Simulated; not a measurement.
```cif
data_structure
_symmetry_space_group_name_H-M 'P 1'
_symmetry_Int_Tables_number 1
_cell_length_a 6.5111
_cell_length_b 6.5111
_cell_length_c 3.3288
_cell_angle_alpha 90.000
_cell_angle_beta 90.000
_cell_angle_gamma 90.000
_cell_volume 141.12
loop_
_atom_site_label
_atom_site_type_symbol
_atom_site_fract_x
_atom_site_fract_y
_atom_site_fract_z
_atom_site_occupancy
Ta1 Ta 0.50000 0.50000 0.00000 1
Ta2 Ta 0.00000 0.00000 0.00000 1
Ta3 Ta 0.17888 0.67888 0.50000 1
Ta4 Ta 0.82112 0.32112 0.50000 1
Ta5 Ta 0.32112 0.17888 0.50000 1
Ta6 Ta 0.67888 0.82112 0.50000 1
Be1 Be 0.61343 0.11343 0.00000 1
Be2 Be 0.38657 0.88657 0.00000 1
Be3 Be 0.88657 0.61343 0.00000 1
Be4 Be 0.11343 0.38657 0.00000 1
```

Space group P4/mbm. Spin-orbit coupling, left out here, splits and shifts the levels of such heavy elements, by tenths of an eV up to several eV. The cell comes from a database of computed structures, not from a measurement.

Level of theory: DFT PBE, scalar-relativistic, plane waves, PAW.

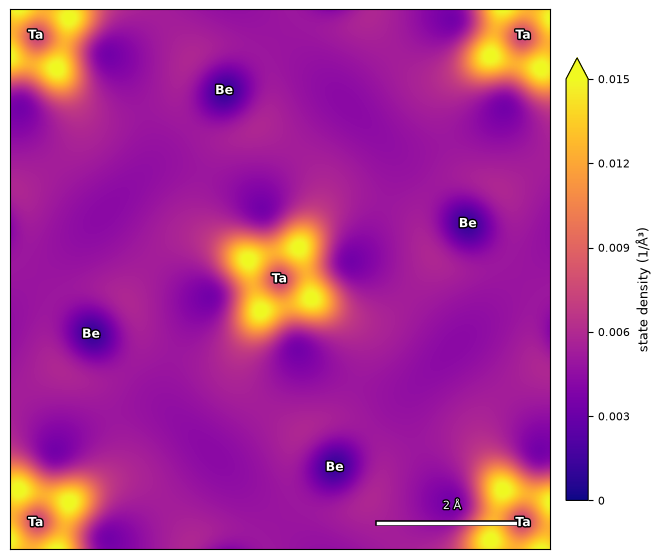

Ta3Be2. Density of the Kohn–Sham states from −1.2 to 0.0 eV about the Fermi level (the filled states just under the Fermi level), scaled to one electron a cell: a map on the (001) plane of the conventional cell.

Core electrons are frozen (PAW), so the fields are smoothed inside the atomic spheres.

Describe these states.

Projected on a minimal set of atomic orbitals (Löwdin), they are Ta 5d (90 %).
In space (atomic cells sized by Bader volumes) the density divides as Ta about 85 % and Be about 15 %.

Run times: of two timed runs behind this (inputs of 10 atoms), the shorter took 30 s of wall time and the longer 3.2 min, on 2 threads of Arm Neoverse N1. Launch command: `dft run input.yaml --threads 2 --pin off --max-ram 4096MiB --backend cpu --events-out ev --progress --plain --runs-dir out`. The hosts were shared, and the program was a development build.
